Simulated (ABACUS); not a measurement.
**A series of single points on V**

System: V (1 atom in the cell).
Method: Kohn-Sham DFT of a periodic cell, PBE, PseudoDojo NC SR 0.4.1 PBE standard, spin-polarised (ABACUS 3.10.1).

The 7 runs differ only in the geometry, by an even scaling of the cell at fixed fractional positions. The structure derives from an entry of the Crystallography Open Database.

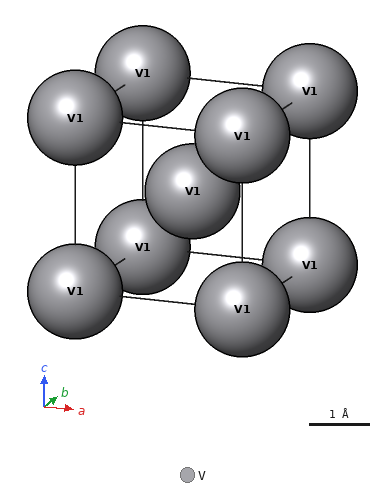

Figure 1. The structure of run 4 (spheres-only view of the cell 2 times as large as that of the calculation, set on its symmetry axes, seen slightly off an axis; atoms are numbered from 1 in the order of the input).

**Input file of run 4**
```
INPUT_PARAMETERS
suffix              V
calculation         scf
basis_type          lcao
pseudo_dir          ./
orbital_dir         ./
symmetry            1
dft_functional      pbe
ecutwfc             100
pseudo_rcut         10
nspin               2
nbands              12
ks_solver           genelpa
smearing_method     fd
smearing_sigma      0.00367493
scf_thr             1e-07
scf_nmax            100
mixing_type         broyden
mixing_beta         0.4
cal_force           1
cal_stress          1
out_mul             1
```

**File STRU of run 4**
```
ATOMIC_SPECIES
V 50.9415 V.upf

NUMERICAL_ORBITAL
V_confined-atom_7au_3s2p2d1f.orb

LATTICE_CONSTANT
1.8897261246

LATTICE_VECTORS
-1.5143500000 1.5143500000 1.5143500000
1.5143500000 -1.5143500000 1.5143500000
1.5143500000 1.5143500000 -1.5143500000

ATOMIC_POSITIONS
Direct

V
0.0
1
0.0000000000 0.0000000000 0.0000000000 1 1 1 mag 2
```

**File KPT of run 4**
```
K_POINTS
0
Gamma
12 12 12 0 0 0
```

Command:
```bash
OMP_NUM_THREADS=1 mpirun -np 4 abacus > log
```

Run 2 differs from it as follows:
```diff
--1.5143500000 1.5143500000 1.5143500000
-1.5143500000 -1.5143500000 1.5143500000
-1.5143500000 1.5143500000 -1.5143500000
+-1.4938833019 1.4938833019 1.4938833019
+1.4938833019 -1.4938833019 1.4938833019
+1.4938833019 1.4938833019 -1.4938833019
```

**Results, with one run withheld**

| run | volume per atom (Å³) | free energy per atom, from the lowest run given (meV) | pressure (GPa) |
| --- | --- | --- | --- |
| 1 | 13.058 | 10.36 | 7.12 |
| 2 | 13.336 | ? | ? |
| 3 | 13.613 | 0.00 | −0.89 |
| 4 | 13.891 | 4.63 | −4.36 |
| 5 | 14.169 | 14.92 | −7.50 |
| 6 | 14.447 | 30.51 | −10.34 |
| 7 | 14.725 | 50.71 | −12.90 |

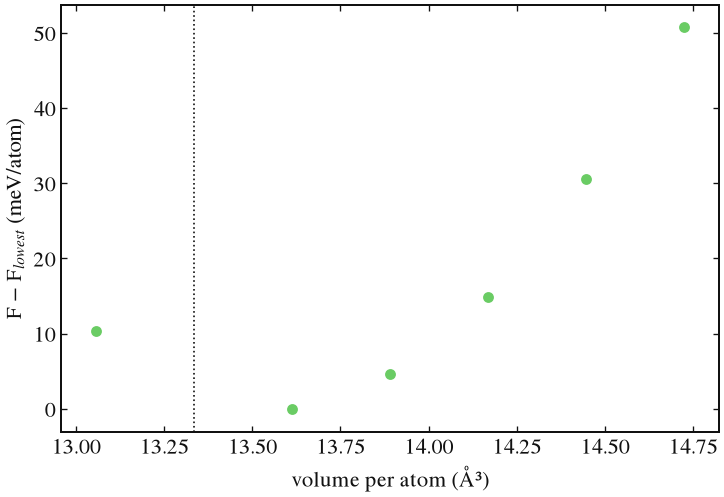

Figure 2. Free energy per atom of the runs given; the dotted line marks run 2.

Estimate the energy of run 2 from the others.

A cubic polynomial in V^(−2/3) (the Birch–Murnaghan form), fitted to the 6 runs given, misses them by at most 0.03 meV per atom. With x = V^(−2/3) − 0.17243 Å⁻², it reads F = 6.8716 − 3976.7 x + 5.6095e+05 x² − 2.6948e+05 x³ (meV per atom). At run 2 it gives 1.69 meV per atom, and the run itself gives 1.82. The slope of the fit gives a pressure −dF/dV of 2.92 GPa there, and the run prints 2.93 GPa. The fit has its minimum at 13.545 Å³ per atom, where V d²F/dV² gives 182 GPa: the bulk modulus at this level, since symmetry fixes the shape and the positions.

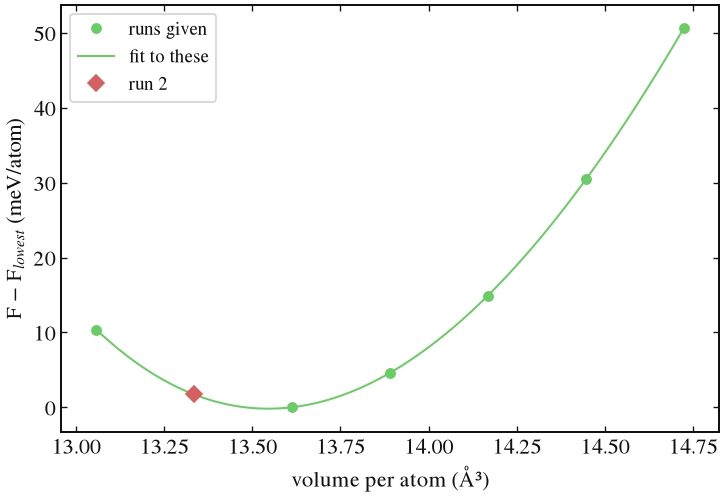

Figure 3. The fit and the withheld run.

**Some lines of the output (run 2)**
```
[...]
 E_Fermi        1.2397521923         16.8676939234
 E_Fermi        1.2397438544         16.8675804800
 E_Fermi        1.2397397549         16.8675247035
 E_Fermi        1.2397314095         16.8674111589
 E_Fermi        1.2397340338         16.8674468647
 E_Fermi        1.2397337436         16.8674429158
 E_Fermi        1.2397338629         16.8674445394
 E_Fermi        1.2397339465         16.8674456765
 E_KS(sigma->0) -147.6127624873      -2008.3746673473
 E_Fermi        1.2397339485         16.8674457039
 final etot is -2008.3835117 eV
 EFERMI = 16.867445704 eV
 TOTAL-PRESSURE: 29.337969 KBAR
 !FINAL_ETOT_IS -2008.3835116927027684 eV
```

Notes: Points of doubt noted for this run: home made orbitals.

Wall time of the runs: PBE single point, 9.2 s; PBE equation of state (6 runs), 8.9 to 12 s each. They ran on 4 MPI ranks of AMD EPYC 9B14 (Zen 4). This isn't a like-for-like benchmark. The hosts were shared with other jobs.
